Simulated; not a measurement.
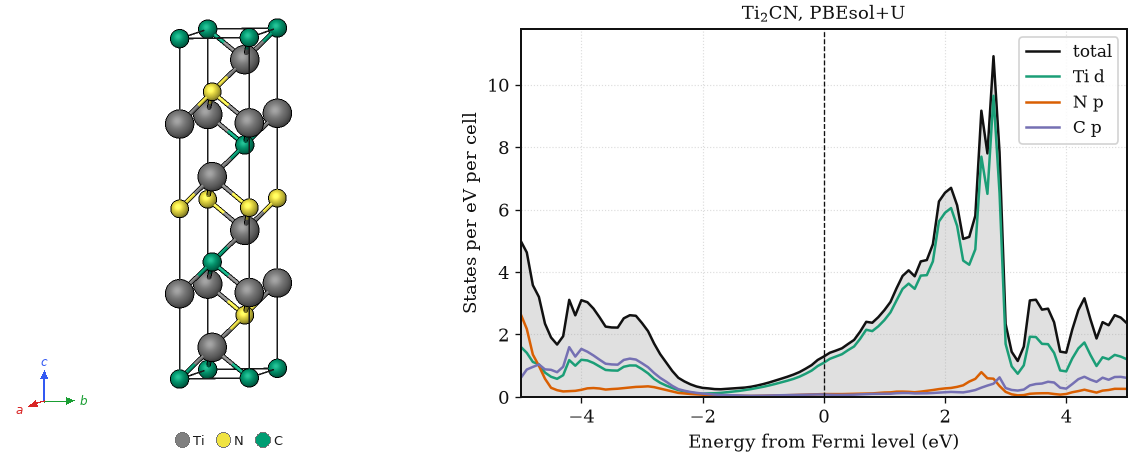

Density of states, beside the structure. Energies are counted from the Fermi level. The partial curves are projected on Löwdin-orthogonalised atomic shells.

The material is Ti2CN, space group R-3m (No. 166), 4 atoms in the primitive cell; a = 3.027 Å, c = 14.867 Å (hexagonal axes).

Method: PBEsol, Ti d U = 8 eV, built-in PAW, no spin polarisation, no spin-orbit coupling, 10×10×10 k mesh in the self-consistent step, 420 eV cutoff, Fermi-Dirac smearing of 0.05 eV.

> Metal or insulator, and how many states lie at the Fermi level?

It is a metal. The density of states at the Fermi level is about 1.3 per eV and cell (mean within 0.25 eV), or 0.32 per atom.

> Where is the tallest peak in the window, and which states make it?

The tallest peak in the window is at 2.8 eV; by projected weight it is Ti d (85 %).

> Which states dominate at the Fermi level?

By projected weight, the states within 0.3 eV of the Fermi level are Ti d (87 %).

The density of states comes from the program's own step for it, whose mesh and broadening can differ from those of the self-consistent step. U without spin polarisation on a metal has little footing. The PAW data sets were made with another functional. The k mesh is thin for a metal, so its Fermi level is uncertain. The cell is at 6 GPa in this functional. The cell comes from a database of computed structures, and whether it is the stable form of this composition wasn't checked.

The run behind this (4 atoms in its input) took 11 s (wall time) on 2 threads of Arm Neoverse V2, with a peak memory of 0.56 GiB. The command was `dft run input.yaml --threads 2 --pin off --max-ram 5632MiB --backend cpu --events-out ev --progress --plain --runs-dir out`. The host was shared, so the time is rough. The program was a development build.
